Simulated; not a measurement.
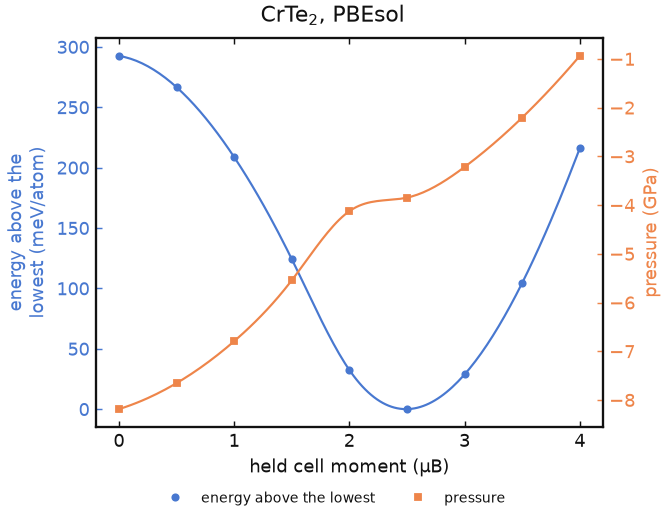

**Figure.** Energy above the lowest and pressure against held cell moment for CrTe₂, space group P-3m1 (No. 164).

The energy above the lowest is 293 meV/atom at held cell moment 0.0 μB and 216 meV/atom at 4.0 μB; the lowest computed point is at held cell moment 2.5 μB (0 meV/atom), in a single well. The pressure rises from −8.188 GPa at held cell moment 0.0 μB to −0.939 GPa at 4.0 μB.

Calculation: fixed-spin-moment curve at fixed atoms: the total collinear moment of the cell is held, energies count from the lowest point of the curve, pressure is positive in compression; plane-wave DFT of a periodic cell. Level: PBEsol, collinear spin.

| setting | value |
| --- | --- |
| cell charge | 0 e |
| exact exchange fraction | 0 |
| potentials | PAW default |
| wave cutoff | 420 eV |
| k mesh | 12x12x8 |
| k shift | none |
| occupation rule | Gaussian |
| occupation width | 0.1 eV |

Cell as given: a = 3.863 Å, b = 3.863 Å, c = 6.200 Å, α = 90.00°, β = 90.00°, γ = 120.00°; 3 atoms.

Limits of the calculation: one run started without moments.

Input of one of the runs behind the figure:
```
crystal:
  lattice:
    - [3.8632595901, 0.0, 0.0]
    - [-1.9316297951, 3.3456809465, 0.0]
    - [0.0, 0.0, 6.1995532122]
  atoms:
    - { symbol: Cr, position: [0.0, 0.0, 0.5] }
    - { symbol: Te, position: [0.3333333333, 0.6666666667, 0.25212453] }
    - { symbol: Te, position: [0.6666666667, 0.3333333333, 0.74787547] }
basis:
  ecutwfc: 420
kpoints:
  mp_grid: { grid: [12, 12, 8] }
hamiltonian:
  xc: pbesol
scf:
  occupations: { method: gaussian, width: 0.1 }
  lower_state_search: "off"
output:
  forces: true
  stress: true
  eigenvalues: true
magnetization:
  spin_polarized: true
  initial_magnetization: 2.0
  spin_locking: { lock_magnetization: hard }
```

Run as:
```bash
dft run input.yaml --threads 1 --pin off --max-ram 2560MiB --backend cpu --events-out ev --progress --plain --runs-dir out
```

Run times: 9 timed runs behind this (PBEsol single point; inputs of 3 atoms) took 17 to 40 s of wall time each (median 31 s), on one thread of AMD EPYC 7B13 (Zen 3). The hosts were shared, so the times are rough. The program was a development build.
